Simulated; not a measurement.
```yaml
crystal:
  lattice:
    - [2.51882, 0.00000, 0.00000]
    - [-1.25941, 2.18136, 0.00000]
    - [0.00000, 0.00000, 10.18582]
  atoms:
    - { symbol: N, position: [0.66667, 0.33333, 0.00057] }
    - { symbol: N, position: [0.33333, 0.66667, 0.33390] }
    - { symbol: N, position: [0.00000, 0.00000, 0.66724] }
    - { symbol: B, position: [0.00000, 0.00000, 0.00033] }
    - { symbol: B, position: [0.66667, 0.33333, 0.33366] }
    - { symbol: B, position: [0.33333, 0.66667, 0.66700] }
```

Space group R3m; a cell that goes back to a database of computed crystals (as listed there, or changed since), not necessarily the ambient phase; computed pressure about −6 GPa in this cell.

Computed with Kohn-Sham DFT of a periodic cell, PBE0, built-in PAW.

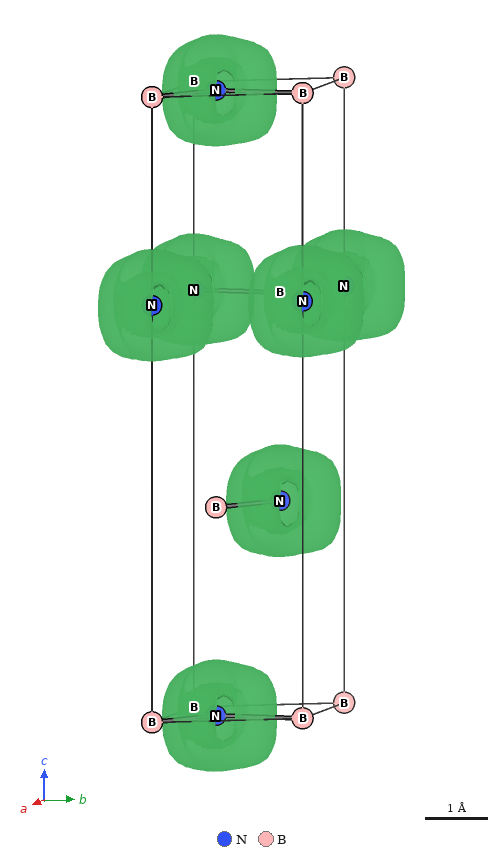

BN. Isosurface of the ELF at 0.75 (green), seen slightly off an axis. Only the valence region is drawn (cores and ρ < 0.01 e/Å³ removed). Sticks mark near contacts.

Core electrons are frozen (PAW), and the valence fields are smoothed inside the atomic spheres.

Q: Describe the localisation domains.

A: The surface consists of three regions on N in which the atom's valence shell and bonds are merged, counted in one cell of 6 atoms. Any copies at cell faces, edges or corners count once. Along the contacts the grid gives the following. B–N (1.45 Å): the ELF peaks at about 0.95 between the atoms (a polar covalent bond).

The PBE0 single point behind this (2 atoms in its input) needed 15 s (wall time) on one NVIDIA H100 GPU, with 2 threads of AMD EPYC 7R13 (Zen 3). The host was shared, so the time is rough. The program was a development build.
